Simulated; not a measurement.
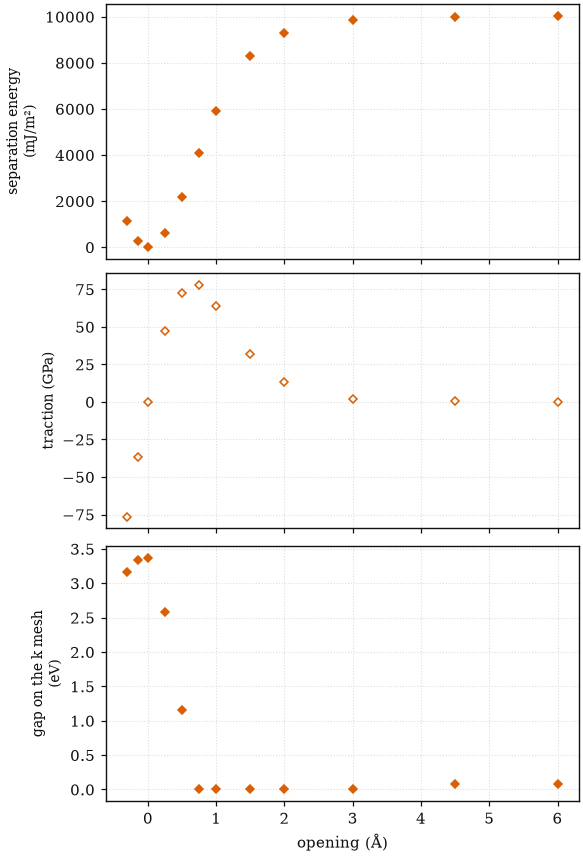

Plotted: separation energy, traction and gap on the k mesh against opening for AlGaN₂, space group P-4m2 (No. 115).

Structure:
```
CELL_PARAMETERS angstrom
-3.13853 0.00000 0.00000
0.00000 -3.13853 0.00000
0.00000 0.00000 13.26707
ATOMIC_POSITIONS crystal
Al 0.50000 0.50000 0.12317
Al 0.50000 0.50000 0.45650
Al 0.50000 0.50000 0.78983
Ga 0.00000 0.00000 0.28983
Ga 0.00000 0.00000 0.62317
Ga 0.00000 0.00000 0.95650
N 0.50000 0.00000 0.20286
N 0.50000 0.00000 0.53619
N 0.50000 0.00000 0.86953
N 0.00000 0.50000 0.04347
N 0.00000 0.50000 0.37681
N 0.00000 0.50000 0.71014
```

Computed with an electronic-structure code: rigid opening of a crystal across a plane by lengthening cell vector c along the normal, one cut a cell, unrelaxed, by plane-wave density functional theory with PAW datasets, free energies less that of the undisturbed cell; scalar-relativistic. Level: r2SCAN, no spin polarisation.

```csv
setting,value
wave cutoff,500 eV
k mesh,7×7×2
occupations,Gaussian
smearing width,0.05 eV
k shift,"(0, 0, 0) (mesh steps)"
start,relaxed
height of the cut,0 (fraction of cell vector c)
```

What work of separation does the curve reach?

Answer. The energy levels off at about 10000 mJ/m², the work of separating the two rigid halves, or 5020 mJ/m² for each new face on average.

Is the given structure stable along this path?

Answer. Yes: the energy rises on both sides of the starting structure, which is therefore a minimum along this path.

Read off the course of the traction.

Answer. It goes from −76 GPa at opening −0.30 Å to 0 GPa at 6.00 Å, not monotonically, with a high of 78 GPa at 0.75 Å.

Keep in mind: gap closes along the scan on a mesh chosen for the insulator; no spin polarisation, a magnetic state may lie lower; odd k mesh can miss points on the zone edge.

Timing: 12 of the runs behind this (r2SCAN single point; inputs of 12 atoms) took 12 to 55 s of wall time each (median 23 s), on 2 threads of AMD EPYC 7R32 (Zen 2). Launch command: `dft run input.yaml --threads 2 --pin off --max-ram 5120MiB --backend cpu --events-out ev --progress --plain --runs-dir out`. The hosts were shared, so the times are rough. The program was a development build.
